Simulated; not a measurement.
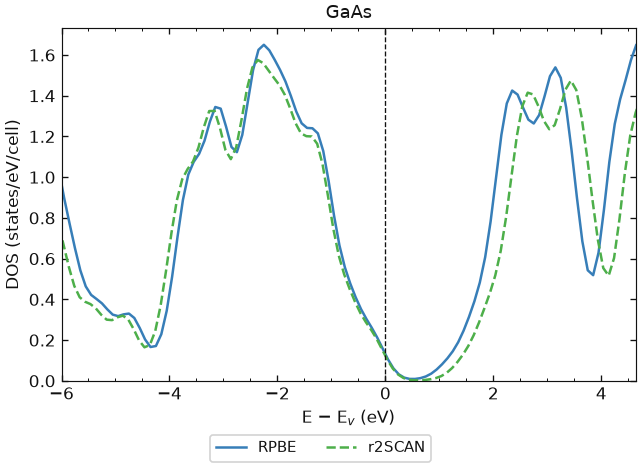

Total densities of states of zincblende GaAs, space group F-43m, 2 atoms in the primitive cell (cubic a = 5.654 Å), by two methods on the same cell. The DOS curves are built from the levels of the k mesh with Gaussians 0.55 eV wide, which also blur the band edges; ripples of that width can come from the mesh. Each is counted from its own valence-band top.

How do the methods compare?

Answer. RPBE gives a gap of 0.64 eV and r2SCAN gives a gap of 1.02 eV.

Settings. RPBE: built-in PAW, no spin polarisation, no spin-orbit coupling, 8×8×8 k mesh, 420 eV cutoff, Fermi-Dirac smearing of 0.05 eV. r2SCAN: built-in PAW, no spin polarisation, no spin-orbit coupling, 8×8×8 k mesh, 500 eV cutoff, Fermi-Dirac smearing of 0.05 eV.

Gaps are the smallest over all k points computed. The cell is at 5 GPa in RPBE and 0 GPa in r2SCAN. Spin-orbit coupling is left out, which matters for As. The PAW data sets were made with another functional. LDA, GGA and most meta-GGA functionals understate gaps.

Wall time of the runs with 2 atoms in the input: RPBE band structure, 8.7 s; r2SCAN band structure, 19 s. They ran on 2 threads of Intel Xeon at 2.5 GHz (Skylake/Cascade Lake). Each time covers all that its run computed. The hosts were shared with other jobs. The program was a development build.
